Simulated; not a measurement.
# Geometry relaxation, with input and output: Ti6O

- system: Ti6O (P-31m, 7 atoms in the cell)
- method: DFT r2SCAN+U, scalar-relativistic, plane waves, PAW, Ueff = 4 eV on Ti d

The structure derives from an entry of the Crystallography Open Database. The run did not end well.

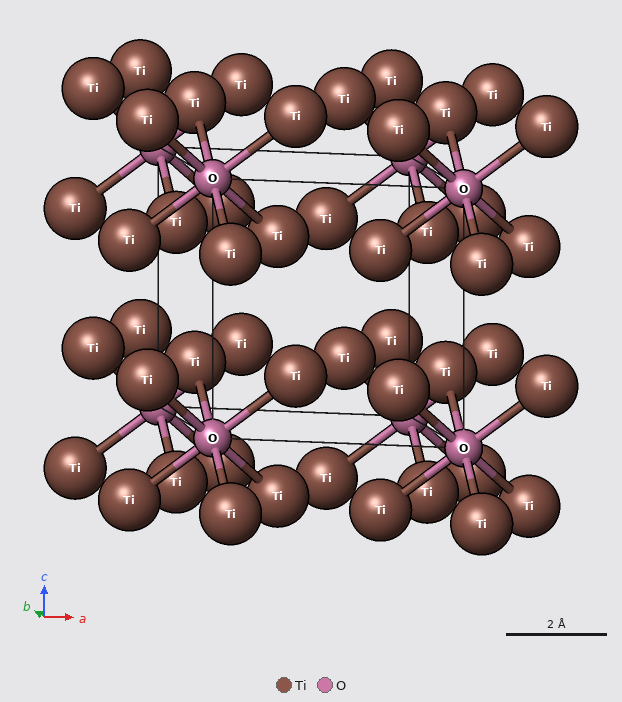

Fig. 1: The starting structure (ball-and-stick view of the cell of the calculation, seen slightly off an axis). An atom can appear more than once, as a periodic image.

### The input
```yaml
crystal:
  lattice:
    - [5.3104109623, 0.0, 0.0]
    - [-2.6552054811, 4.5989507979, 0.0]
    - [0.0, 0.0, 5.2573629696]
  atoms:
    - { symbol: Ti, position: [0.3308821122, 0.0, 0.2513483483], spin: 0.73 }
    - { symbol: Ti, position: [0.0, 0.3308821122, 0.2513483483], spin: 0.73 }
    - { symbol: Ti, position: [0.6691178878, 0.6691178878, 0.2513483483], spin: 0.73 }
    - { symbol: Ti, position: [0.0, 0.6691178878, 0.7486516517], spin: 0.73 }
    - { symbol: Ti, position: [0.6691178878, 0.0, 0.7486516517], spin: 0.73 }
    - { symbol: Ti, position: [0.3308821122, 0.3308821122, 0.7486516517], spin: 0.73 }
    - { symbol: O, position: [0.0, 0.0, 0.0] }
basis:
  ecutwfc: 500
kpoints:
  mp_grid: { grid: [12, 12, 8] }
hamiltonian:
  xc: r2scan
  hubbard: { sites: [{ species: Ti, l: d, u_eff: 4.0 }] }
scf:
  occupations: { method: gaussian, width: 0.1 }
output:
  forces: true
  stress: true
  eigenvalues: true
  populations: true
  write_density: true
  write_potential: true
  elf: true
  volumetric_format: npy
magnetization:
  spin_polarized: true
relax:
  adjacent_minimum: "off"
  f_tol: 0.005
  max_steps: 80
  cell: { stress_tol: 0.05 }
```

Launch command:
```bash
dft run input.yaml --threads 2 --pin off --max-ram 5120MiB --backend cpu --events-out ev --progress --plain --runs-dir out
```

### What the program printed
```
Ti: projections on atomic orbitals take those of the free atom [Ne] 3s2 3p6 3d2 4s2, of charge +0.00 (hamiltonian.pseudopotentials.projection_atoms); the dataset's partial waves leave at most 4.1e-7 of an orbital's norm unspanned inside its sphere
O: projections on atomic orbitals take those of the free atom [He] 2s2 2p4, of charge +0.00 (hamiltonian.pseudopotentials.projection_atoms); the dataset's partial waves leave at most 1.9e-8 of an orbital's norm unspanned inside its sphere
Engine: dft, x86_64-unknown-linux-gnu
Pseudopotentials: kind: paw
Pseudopotential: Ti, paw, valence charge 12, recommended cutoff 500 eV (meta_gga), Ti.paw
Pseudopotential: O, paw, valence charge 6, recommended cutoff 500 eV (meta_gga), O.paw
Functional definition: r2SCAN
  parameter k0 = 0.174
  parameter k1 = 0.065
  parameter a1 = 4.9479
  exchange = r2scan_x(k0 = k0, k1 = k1, a1 = a1)
  correlation = r2scan_c
Crystal: 7 atoms, lattice volume = 128.397 Å³
Basis set: ecut = 500 eV, 3307 PW (Γ), exchange–correlation on 160×160×160 points (64 copies of the dense FFT grid, shifted against one another)
Bands: 50, of which v1, the nominal top of the filled ones, is band 39 counted from 1 (38 counted from 0)
Symmetry: 12 space group operations
Space group: P-31m (ITA 162), of the structure as read, at distance tolerance 5.0e-5 Å
Magnetic group: BNS 162.73 (UNI 1303), of the structure as read, at distance tolerance 5.0e-5 Å
k-points: 131 of 1152
Non-local potential: Ti, projectors of the file, l = 0: 3, l = 1: 2, l = 2: 3, l = 3: 1
Non-local potential: O, projectors of the file, l = 0: 2, l = 1: 2, l = 2: 1
PAW form: soft (Blöchl's): semilocal exchange-correlation on the pseudo side does not see the compensation charge
PAW frozen core: Ti, regenerated for the run's functional (the file was generated under x = pbe(κ = 0.804, μ = 0.2195149727645171), c = pbe(β = 0.06672455060314922))
PAW frozen core: O, regenerated for the run's functional (the file was generated under x = pbe(κ = 0.804, μ = 0.2195149727645171), c = pbe(β = 0.06672455060314922))
PAW one-centre angular grid: Ti, 590 points (default); XC on 160 Gauss nodes
PAW one-centre angular grid: O, 302 points (default); XC on 160 Gauss nodes
Initial density: superposition of atomic densities (chi_scale 0.1, normalization cell, long waves kept (reshape's long-wave potential 0.10 eV rms))
Starting moments: Σ|m| = 4.38 μB on 6 of 7 sites
Initial wavefunctions: pseudopotential atomic-orbital guess
Functional: x = r2scan, c = r2scan; τ floored in thin density (d = 2e-4 eV/Å³)
SCF iter   1: F=—  HF=-15575.611322 eV  |F-HF|=—  |Δ(HF+E_count)|=         —  Δρ=5.09e-2 (↑5.09e-2 ↓3.89e-2)  dr2=1.78e1  dr2_τ=6.19e-2  dr2_m=7.16e-2  M=4.212 μB ∫|m|=4.424 μB  β_m=0.30  ethr=3.10e-3  ⟨swp⟩=6.5  Hψ=56013  notcnv=0
preconditioner: auto → Kerker (q_TF=auto, 2.511 Å⁻¹)  [metal: Δε(μ)=0.001 eV  Ē_g=3.817 eV  σ=0.100 eV  W_gap=0.00  n_scr=28 (ndim 8)  ℏωp=17.3 eV  f_vac=0.000  D(μ)=9.31/eV (n_scr^D=96)]
spin=Collinear: Kerker preconditioning applied to the charge; magnetization (m = ρ↑ − ρ↓) channel mixes plain (no charge-response kernel on spin).
SCF iter   2: F=—  HF=-15573.852429 eV  |F-HF|=—  |Δ(HF+E_count)|=    1.76e0  Δρ=2.57e-2 (↑2.57e-2 ↓1.94e-2)  dr2=6.43e0  dr2_τ=2.56e-2  dr2_m=3.12e-2  M=4.487 μB ∫|m|=4.672 μB  β_m=0.30  ethr=3.10e-3  ⟨swp⟩=2.8  Hψ=21914  notcnv=0  defer=936  κ⁻¹=1.0e0(r=1)
SCF iter   3: F=—  HF=-15573.266174 eV  |F-HF|=—  |Δ(HF+E_count)|=   5.86e-1  Δρ=1.44e-2 (↑1.44e-2 ↓1.23e-2)  dr2=1.68e0  dr2_τ=1.66e-2  dr2_m=4.96e-2  M=5.093 μB ∫|m|=5.247 μB  β_m=1.00  ethr=3.10e-3  ⟨swp⟩=2.8  Hψ=21684  notcnv=0  defer=921  κ⁻¹=3.1e-2(r=2)
SCF iter   4: F=—  HF=-15573.424353 eV  |F-HF|=—  |Δ(HF+E_count)|=   1.58e-1  Δρ=1.50e-2 (↑1.50e-2 ↓7.70e-3)  dr2=4.07e-1  dr2_τ=8.90e-3  dr2_m=7.77e-2  M=6.083 μB ∫|m|=6.229 μB  β_m=1.00  ethr=2.16e-3  ⟨swp⟩=2.4  Hψ=20501  notcnv=0  defer=875  κ⁻¹=3.2e-3(r=3)
SCF iter   5: F=—  HF=-15573.777961 eV  |F-HF|=—  |Δ(HF+E_count)|=   3.54e-1  Δρ=8.86e-3 (↑8.86e-3 ↓6.71e-3)  dr2=1.14e-1  dr2_τ=4.62e-3  dr2_m=5.27e-2  M=6.972 μB ∫|m|=7.110 μB  β_m=1.00  ethr=5.22e-4  ⟨swp⟩=3.4  Hψ=24304  notcnv=0  defer=867  κ⁻¹=1.5e-4(r=4)
SCF iter   6: F=—  HF=-15574.251300 eV  |F-HF|=—  |Δ(HF+E_count)|=   4.73e-1  Δρ=1.23e-2 (↑1.23e-2 ↓8.05e-3)  dr2=8.32e-2  dr2_τ=5.95e-3  dr2_m=1.04e-1  M=8.209 μB ∫|m|=8.323 μB  β_m=1.00  ethr=1.46e-4  ⟨swp⟩=3.2  Hψ=21203  notcnv=0  defer=836  κ⁻¹=1.4e-4(r=5)
SCF iter   7: F=—  HF=-15574.950638 eV  |F-HF|=—  |Δ(HF+E_count)|=   6.99e-1  Δρ=2.26e-2 (↑2.26e-2 ↓9.43e-3)  dr2=6.13e-1  dr2_τ=1.30e-2  dr2_m=2.09e-1  M=9.856 μB ∫|m|=9.946 μB  β_m=1.00  ethr=1.07e-4  ⟨swp⟩=3.7  Hψ=29373  notcnv=0  defer=798  κ⁻¹=6.2e-5(r=6)
SCF iter   8: F=—  HF=-15575.689420 eV  |F-HF|=—  |Δ(HF+E_count)|=   7.39e-1  Δρ=1.86e-2 (↑1.86e-2 ↓7.16e-3)  dr2=5.86e-1  dr2_τ=6.50e-3  dr2_m=9.67e-2  M=10.933 μB ∫|m|=11.005 μB  β_m=1.00  ethr=1.07e-4  ⟨swp⟩=3.7  Hψ=26564  notcnv=0  defer=758  κ⁻¹=5.5e-5(r=7)
SCF iter   9: F=—  HF=-15576.369347 eV  |F-HF|=—  |Δ(HF+E_count)|=   6.80e-1  Δρ=1.62e-2 (↑1.62e-2 ↓6.77e-3)  dr2=5.42e-1  dr2_τ=4.45e-3  dr2_m=5.53e-2  M=11.724 μB ∫|m|=11.775 μB  β_m=1.00  ethr=1.07e-4  ⟨swp⟩=4.1  Hψ=27454  notcnv=0  defer=752  κ⁻¹=5.3e-5(r=8)
SCF iter  10: F=—  HF=-15577.016806 eV  |F-HF|=—  |Δ(HF+E_count)|=   6.47e-1  Δρ=1.87e-2 (↑1.87e-2 ↓8.65e-3)  dr2=8.77e-1  dr2_τ=5.19e-3  dr2_m=4.41e-2  M=12.281 μB ∫|m|=12.317 μB  β_m=1.00  ethr=1.07e-4  ⟨swp⟩=3.1  Hψ=19980  notcnv=0  defer=746
Mixer restart at iter 10: flushing history
spin-set hold released at iteration 10 (site moments contracting): the magnetisation degrees of freedom join the quasi-Newton model from the next iteration; the mixer history was flushed
SCF iter  11: F=—  HF=-15577.290391 eV  |F-HF|=—  |Δ(HF+E_count)|=   2.74e-1  Δρ=1.16e-2 (↑1.16e-2 ↓9.05e-3)  dr2=5.35e-1  dr2_τ=2.56e-3  dr2_m=3.66e-3  M=12.511 μB ∫|m|=12.534 μB  β_m=1.00  ethr=1.07e-4  ⟨swp⟩=3.4  Hψ=25688  notcnv=0  defer=762  κ⁻¹=1.0e0(r=1)
SCF iter  12: F=—  HF=-15577.891044 eV  |F-HF|=—  |Δ(HF+E_count)|=   6.01e-1  Δρ=5.19e-3 (↑4.81e-3 ↓5.19e-3)  dr2=1.11e-1  dr2_τ=6.56e-4  dr2_m=7.32e-4  M=13.008 μB ∫|m|=13.026 μB  β_m=1.00  ethr=1.07e-4  ⟨swp⟩=4.8  Hψ=32334  notcnv=0  defer=782  κ⁻¹=3.4e-2(r=2)
SCF iter  13: F=—  HF=-15579.452452 eV  |F-HF|=—  |Δ(HF+E_count)|=         —  Δρ=2.10e-2 (↑2.10e-2 ↓6.20e-3)  dr2=3.27e-1  dr2_τ=1.03e-2  dr2_m=1.38e-1  M=13.923 μB ∫|m|=13.928 μB  β_m=1.00  ethr=1.07e-4  ⟨swp⟩=3.3  Hψ=23518  notcnv=0  defer=779
Mixer restart at iter 13: flushing history
SCF iter  14: F=—  HF=-15578.589657 eV  |F-HF|=—  |Δ(HF+E_count)|=   8.63e-1  Δρ=7.02e-3 (↑7.02e-3 ↓2.61e-3)  dr2=6.43e-2  dr2_τ=1.06e-3  dr2_m=1.24e-2  M=14.045 μB ∫|m|=14.047 μB  β_m=1.00  ethr=6.41e-5  ⟨swp⟩=4.6  Hψ=35220  notcnv=0  defer=765
SCF iter  15: F=—  HF=-15578.647873 eV  |F-HF|=—  |Δ(HF+E_count)|=   5.82e-2  Δρ=4.60e-3 (↑4.60e-3 ↓2.91e-3)  dr2=4.44e-2  dr2_τ=2.44e-4  dr2_m=1.45e-3  M=14.032 μB ∫|m|=14.034 μB  β_m=1.00  ethr=6.41e-5  ⟨swp⟩=2.6  Hψ=23593  notcnv=0  defer=758  κ⁻¹=1.0e0(r=1)
SCF iter  16: F=—  HF=-15578.710061 eV  |F-HF|=—  |Δ(HF+E_count)|=   6.22e-2  Δρ=2.63e-3 (↑2.63e-3 ↓2.63e-3)  dr2=1.90e-2  dr2_τ=1.09e-4  dr2_m=2.93e-4  M=13.926 μB ∫|m|=13.928 μB  β_m=1.00  ethr=5.69e-5  ⟨swp⟩=3.6  Hψ=24827  notcnv=0  defer=760  κ⁻¹=1.4e-1(r=2)
Mixer restart at iter 16: flushing history
SCF iter  17: F=—  HF=-15570.928640 eV  |F-HF|=—  |Δ(HF+E_count)|=         —  Δρ=1.98e-2 (↑1.98e-2 ↓1.75e-3)  dr2=2.45e-1  dr2_τ=9.68e-3  dr2_m=1.19e-1  M=14.028 μB ∫|m|=14.116 μB  β_m=1.00  ethr=2.44e-5  ⟨swp⟩=4.5  Hψ=37852  notcnv=1  defer=756
Mixer restart at iter 17: flushing history
SCF iter  18: F=—  HF=-15578.225408 eV  |F-HF|=—  |Δ(HF+E_count)|=    7.30e0  Δρ=1.24e-2 (↑1.24e-2 ↓4.35e-3)  dr2=1.55e-1  dr2_τ=7.31e-3  dr2_m=4.12e-2  M=14.292 μB ∫|m|=14.326 μB  β_m=1.00  ethr=6.41e-5  ⟨swp⟩=4.1  Hψ=34780  notcnv=0  defer=725
SCF iter  19: F=—  HF=-15578.393079 eV  |F-HF|=—  |Δ(HF+E_count)|=   1.68e-1  Δρ=6.74e-3 (↑6.74e-3 ↓3.94e-3)  dr2=7.88e-2  dr2_τ=1.08e-3  dr2_m=3.04e-3  M=14.242 μB ∫|m|=14.259 μB  β_m=1.00  ethr=6.41e-5  ⟨swp⟩=2.6  Hψ=25675  notcnv=0  defer=707  κ⁻¹=1.0e0(r=1)
SCF iter  20: F=—  HF=-15578.593192 eV  |F-HF|=—  |Δ(HF+E_count)|=   2.00e-1  Δρ=3.46e-3 (↑3.46e-3 ↓3.40e-3)  dr2=2.44e-2  dr2_τ=2.95e-4  dr2_m=7.62e-4  M=14.089 μB ∫|m|=14.095 μB  β_m=1.00  ethr=6.41e-5  ⟨swp⟩=2.8  Hψ=25024  notcnv=0  defer=707  κ⁻¹=1.7e-1(r=2)
SCF iter  21: F=—  HF=-15578.741940 eV  |F-HF|=—  |Δ(HF+E_count)|=   1.49e-1  Δρ=2.41e-3 (↑2.41e-3 ↓1.97e-3)  dr2=1.06e-2  dr2_τ=9.41e-5  dr2_m=2.44e-4  M=13.834 μB ∫|m|=13.837 μB  β_m=1.00  ethr=3.13e-5  ⟨swp⟩=3.3  Hψ=28681  notcnv=0  defer=719  κ⁻¹=1.7e-2(r=3)
SCF iter  22: F=—  HF=-15578.781403 eV  |F-HF|=—  |Δ(HF+E_count)|=   3.95e-2  Δρ=1.90e-3 (↑1.90e-3 ↓1.21e-3)  dr2=8.08e-3  dr2_τ=3.08e-5  dr2_m=3.05e-4  M=13.638 μB ∫|m|=13.643 μB  β_m=1.00  ethr=1.36e-5  ⟨swp⟩=3.2  Hψ=22339  notcnv=0  defer=717  κ⁻¹=3.4e-3(r=4)
SCF iter  23: F=—  HF=-15578.813850 eV  |F-HF|=—  |Δ(HF+E_count)|=   3.24e-2  Δρ=1.39e-3 (↑1.39e-3 ↓1.13e-3)  dr2=6.47e-3  dr2_τ=3.58e-5  dr2_m=2.42e-4  M=13.346 μB ∫|m|=13.355 μB  β_m=1.00  ethr=1.04e-5  ⟨swp⟩=3.0  Hψ=24807  notcnv=0  defer=720  κ⁻¹=1.2e-3(r=5)
SCF iter  24: F=—  HF=-15578.828079 eV  |F-HF|=—  |Δ(HF+E_count)|=   1.42e-2  Δρ=1.17e-3 (↑1.17e-3 ↓1.00e-3)  dr2=5.04e-3  dr2_τ=2.82e-5  dr2_m=1.58e-4  M=13.132 μB ∫|m|=13.147 μB  β_m=1.00  ethr=8.30e-6  ⟨swp⟩=3.4  Hψ=26278  notcnv=0  defer=716  κ⁻¹=5.3e-4(r=6)
SCF iter  25: F=—  HF=-15578.836319 eV  |F-HF|=—  |Δ(HF+E_count)|=   8.24e-3  Δρ=1.07e-3 (↑1.07e-3 ↓9.40e-4)  dr2=4.74e-3  dr2_τ=1.98e-5  dr2_m=1.31e-4  M=13.008 μB ∫|m|=13.028 μB  β_m=1.00  ethr=6.47e-6  ⟨swp⟩=2.2  Hψ=16031  notcnv=0  defer=716  κ⁻¹=4.2e-4(r=7)
SCF iter  26: F=—  HF=-15578.856201 eV  |F-HF|=—  |Δ(HF+E_count)|=   1.99e-2  Δρ=8.14e-4 (↑8.14e-4 ↓6.24e-4)  dr2=1.52e-3  dr2_τ=1.68e-5  dr2_m=7.76e-5  M=12.669 μB ∫|m|=12.708 μB  β_m=1.00  ethr=6.07e-6  ⟨swp⟩=3.2  Hψ=27906  notcnv=0  defer=722  κ⁻¹=1.6e-4(r=8)
SCF iter  27: F=—  HF=-15578.861111 eV  |F-HF|=—  |Δ(HF+E_count)|=   4.91e-3  Δρ=4.47e-4 (↑4.47e-4 ↓4.14e-4)  dr2=6.05e-4  dr2_τ=4.64e-6  dr2_m=3.58e-5  M=12.578 μB ∫|m|=12.624 μB  β_m=1.00  ethr=1.95e-6  ⟨swp⟩=2.5  Hψ=24638  notcnv=0  defer=721  κ⁻¹=1.8e-4(r=8)
SCF iter  28: F=—  HF=-15578.861005 eV  |F-HF|=—  |Δ(HF+E_count)|=   1.07e-4  Δρ=5.82e-4 (↑5.82e-4 ↓3.44e-4)  dr2=3.48e-4  dr2_τ=7.76e-6  dr2_m=1.23e-4  M=12.648 μB ∫|m|=12.688 μB  β_m=1.00  ethr=7.75e-7  ⟨swp⟩=2.5  Hψ=24295  notcnv=0  defer=721  κ⁻¹=4.6e-4(r=8)
SCF iter  29: F=—  HF=-15578.863538 eV  |F-HF|=—  |Δ(HF+E_count)|=   2.53e-3  Δρ=3.21e-4 (↑3.21e-4 ↓2.08e-4)  dr2=1.39e-4  dr2_τ=1.29e-6  dr2_m=1.16e-5  M=12.566 μB ∫|m|=12.612 μB  β_m=1.00  ethr=4.46e-7  ⟨swp⟩=2.6  Hψ=25674  notcnv=0  defer=718  κ⁻¹=2.4e-3(r=8)
SCF iter  30: F=—  HF=-15578.864513 eV  |F-HF|=—  |Δ(HF+E_count)|=   9.75e-4  Δρ=2.73e-4 (↑2.73e-4 ↓1.62e-4)  dr2=8.51e-5  dr2_τ=1.08e-6  dr2_m=6.76e-6  M=12.553 μB ∫|m|=12.602 μB  β_m=1.00  ethr=1.78e-7  ⟨swp⟩=2.5  Hψ=25067  notcnv=0  defer=719  κ⁻¹=8.4e-4(r=8)
SCF iter  31: F=—  HF=-15578.865221 eV  |F-HF|=—  |Δ(HF+E_count)|=   7.08e-4  Δρ=3.08e-4 (↑3.08e-4 ↓1.48e-4)  dr2=9.58e-5  dr2_τ=2.06e-6  dr2_m=2.48e-5  M=12.557 μB ∫|m|=12.606 μB  β_m=1.00  ethr=1.09e-7  ⟨swp⟩=2.5  Hψ=25242  notcnv=0  defer=723  κ⁻¹=3.7e-4(r=8)
SCF iter  32: F=—  HF=-15578.866253 eV  |F-HF|=—  |Δ(HF+E_count)|=   1.03e-3  Δρ=2.18e-4 (↑2.18e-4 ↓1.19e-4)  dr2=4.50e-5  dr2_τ=1.11e-6  dr2_m=1.44e-5  M=12.537 μB ∫|m|=12.588 μB  β_m=1.00  ethr=1.09e-7  ⟨swp⟩=2.7  Hψ=25322  notcnv=0  defer=723  κ⁻¹=9.2e-4(r=8)
SCF iter  33: F=—  HF=-15578.866899 eV  |F-HF|=—  |Δ(HF+E_count)|=   6.46e-4  Δρ=1.33e-4 (↑1.33e-4 ↓8.79e-5)  dr2=3.32e-5  dr2_τ=3.95e-7  dr2_m=1.85e-6  M=12.513 μB ∫|m|=12.565 μB  β_m=1.00  ethr=5.77e-8  ⟨swp⟩=2.9  Hψ=25584  notcnv=0  defer=724  κ⁻¹=2.2e-4(r=8)
SCF iter  34: F=—  HF=-15578.867326 eV  |F-HF|=—  |Δ(HF+E_count)|=   4.27e-4  Δρ=8.57e-5 (↑8.57e-5 ↓6.31e-5)  dr2=1.82e-5  dr2_τ=1.19e-7  dr2_m=1.16e-6  M=12.495 μB ∫|m|=12.550 μB  β_m=1.00  ethr=4.25e-8  ⟨swp⟩=3.1  Hψ=26046  notcnv=0  defer=727  κ⁻¹=1.9e-4(r=8)
SCF iter  35: F=—  HF=-15578.867536 eV  |F-HF|=—  |Δ(HF+E_count)|=   2.09e-4  Δρ=5.27e-5 (↑5.27e-5 ↓4.18e-5)  dr2=5.99e-6  dr2_τ=1.28e-7  dr2_m=3.27e-7  M=12.478 μB ∫|m|=12.534 μB  β_m=1.00  ethr=2.33e-8  ⟨swp⟩=3.5  Hψ=27328  notcnv=0  defer=728  κ⁻¹=1.3e-4(r=8)
SCF iter  36: F=—  HF=-15578.867563 eV  |F-HF|=—  |Δ(HF+E_count)|=         —  Δρ=4.62e-5 (↑4.62e-5 ↓3.27e-5)  dr2=4.80e-6  dr2_τ=6.29e-8  dr2_m=2.29e-7  M=12.483 μB ∫|m|=12.539 μB  β_m=1.00  ethr=7.68e-9  ⟨swp⟩=2.5  Hψ=24154  notcnv=0  defer=728
Mixer restart at iter 36: flushing history
SCF iter  37: F=—  HF=-15573.740571 eV  |F-HF|=—  |Δ(HF+E_count)|=         —  Δρ=3.66e-2 (↑3.66e-2 ↓1.59e-3)  dr2=9.10e-1  dr2_τ=3.01e-2  dr2_m=4.00e-1  M=12.163 μB ∫|m|=12.300 μB  ethr=6.41e-5  ⟨swp⟩=3.3  Hψ=30731  notcnv=0  defer=738
Mixer restart at iter 37: flushing history
SCF iter  38: F=—  HF=-15578.867557 eV  |F-HF|=—  |Δ(HF+E_count)|=         —  Δρ=4.37e-5 (↑4.37e-5 ↓3.26e-5)  dr2=4.78e-6  dr2_τ=6.32e-8  dr2_m=1.89e-7  M=12.482 μB ∫|m|=12.538 μB  β_m=1.00  ethr=6.15e-9  ⟨swp⟩=6.5  Hψ=36672  notcnv=0  defer=712
SCF iter  39: F=—  HF=-15578.867561 eV  |F-HF|=—  |Δ(HF+E_count)|=   4.15e-6  Δρ=3.60e-5 (↑3.60e-5 ↓2.78e-5)  dr2=3.43e-6  dr2_τ=3.68e-8  dr2_m=6.34e-8  M=12.482 μB ∫|m|=12.538 μB  β_m=1.00  ethr=6.13e-9  ⟨swp⟩=1.6  Hψ=17262  notcnv=0  defer=713  κ⁻¹=1.0e0(r=1)
SCF iter  40: F=—  HF=-15578.867572 eV  |F-HF|=—  |Δ(HF+E_count)|=   1.12e-5  Δρ=2.68e-5 (↑2.68e-5 ↓1.70e-5)  dr2=1.35e-6  dr2_τ=7.61e-9  dr2_m=4.64e-8  M=12.481 μB ∫|m|=12.538 μB  β_m=1.00  ethr=4.40e-9  ⟨swp⟩=3.0  Hψ=24683  notcnv=0  defer=713  κ⁻¹=3.6e-2(r=2)
SCF iter  41: F=—  HF=-15578.867580 eV  |F-HF|=—  |Δ(HF+E_count)|=   7.25e-6  Δρ=2.32e-5 (↑2.32e-5 ↓1.49e-5)  dr2=8.89e-7  dr2_τ=7.40e-9  dr2_m=2.89e-8  M=12.481 μB ∫|m|=12.538 μB  β_m=1.00  ethr=1.73e-9  ⟨swp⟩=2.6  Hψ=23834  notcnv=0  defer=713  κ⁻¹=1.3e-2(r=3)
SCF iter  42: F=—  HF=-15578.867588 eV  |F-HF|=—  |Δ(HF+E_count)|=   8.45e-6  Δρ=1.78e-5 (↑1.78e-5 ↓1.08e-5)  dr2=4.53e-7  dr2_τ=3.50e-9  dr2_m=3.47e-8  M=12.481 μB ∫|m|=12.538 μB  β_m=1.00  ethr=1.14e-9  ⟨swp⟩=3.0  Hψ=25250  notcnv=0  defer=713  κ⁻¹=3.2e-3(r=4)
SCF iter  43: F=—  HF=-15578.867594 eV  |F-HF|=—  |Δ(HF+E_count)|=   5.63e-6  Δρ=1.23e-5 (↑1.23e-5 ↓8.87e-6)  dr2=3.29e-7  dr2_τ=2.01e-9  dr2_m=6.29e-9  M=12.480 μB ∫|m|=12.537 μB  β_m=1.00  ethr=5.80e-10  ⟨swp⟩=3.0  Hψ=25408  notcnv=0  defer=713  κ⁻¹=5.9e-4(r=5)
SCF iter  44: F=—  HF=-15578.867596 eV  |F-HF|=—  |Δ(HF+E_count)|=   2.07e-6  Δρ=9.69e-6 (↑9.69e-6 ↓5.78e-6)  dr2=1.46e-7  dr2_τ=1.53e-9  dr2_m=6.77e-9  M=12.480 μB ∫|m|=12.537 μB  β_m=1.00  ethr=4.22e-10  ⟨swp⟩=2.5  Hψ=24670  notcnv=0  defer=713  κ⁻¹=4.2e-4(r=6)
Error: SIGTERM received: cancelled by the caller after 44 completed SCF iterations
```

### Outcome

```csv
quantity,value
outcome,stopped at the time limit
space group (tolerance 0.01 Å),P-31m (162)
hardware,"2 threads of AMD EPYC (Zen 3), 32 GiB of memory available, shared host"
wall time,7 min (CPU time 13 min)
peak memory,2.8 GiB
```

### Diagnosis

The run was cut off by its time limit, so the output is incomplete. The electronic state found may not be the lowest one.
